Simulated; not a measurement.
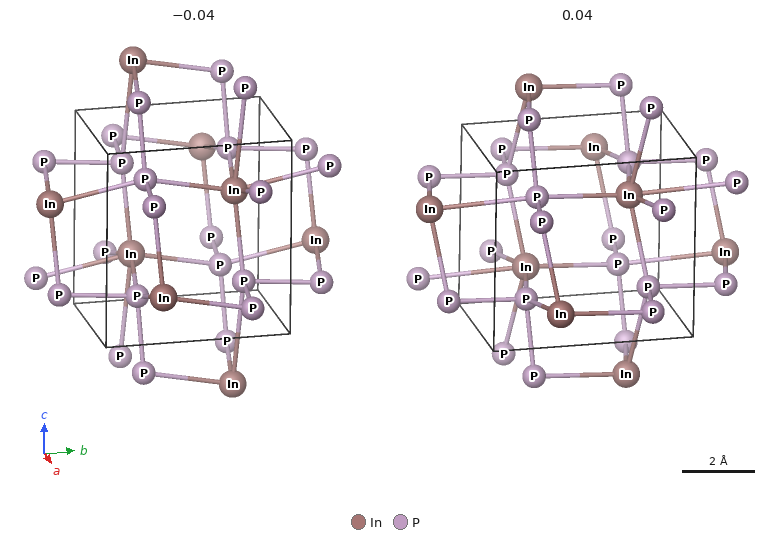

A crystal of InP$_{3}$ (set up in R-3m), under biaxial strain in the a–b plane (c and atoms relaxed), with energies (extrapolated to zero smearing) counted from the relaxed crystal, which is the row at zero. The picture shows the first and the last member. The picture is a ball-and-stick view of the cell of the calculation, seen slightly off an axis.

Computed with an electronic-structure code: DFT PBEsol, scalar-relativistic, plane waves, PAW. Set-up: plane-wave cutoff 420 eV; k-point mesh 6 × 6 × 6; occupations gaussian; smearing width 0.1 eV; no spin polarisation; force threshold 0.008 eV/Å.

| strain | energy (meV/atom) | a (Å) | c (Å) |
| --- | --- | --- | --- |
| −0.04 | 19.31 | 5.184 | 5.632 |
| −0.02 | ? | ? | ? |
| 0.0 | 0.00 | 5.400 | 5.400 |
| 0.02 | 4.88 | 5.508 | 5.308 |
| 0.04 | 19.03 | 5.616 | 5.229 |

**Fill in the missing row.**

A parabola through three neighbouring rows (−0.04, 0.0, 0.02) gives, with Lagrange weights, (0.3333)(19.31) + (1.0000)(0.00) + (−0.3333)(4.88) = 4.81 meV/atom. The calculation gives 5.07 meV/atom (a = 5.292 Å, c = 5.515 Å). The estimate is 0.26 meV/atom too low. From the first member to the last: In–P 3.075 → 2.773 Å, In–P 2.750 → 3.026 Å, In–P 2.598 → 2.689 Å.

The whole series:

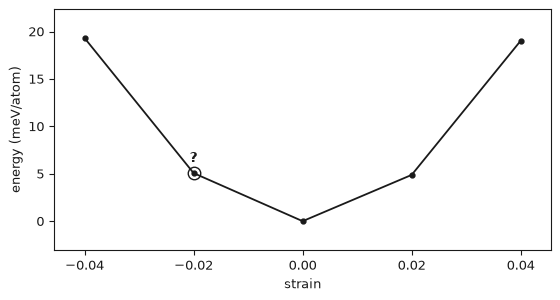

Whether another phase lies lower wasn't checked.

Wall times with 8 atoms in the input, where recorded: PBEsol single point, 10 s; PBEsol cell relaxation (4 runs), 2.4 to 3.1 min each. They ran on 2 threads of Arm Neoverse N1. Launch command: `dft run input.yaml --threads 2 --pin off --max-ram 5120MiB --backend cpu --events-out ev --progress --plain --runs-dir out`. The times give a sense of scale, and aren't a controlled comparison. The hosts were shared, so the times are rough. The program was a development build.
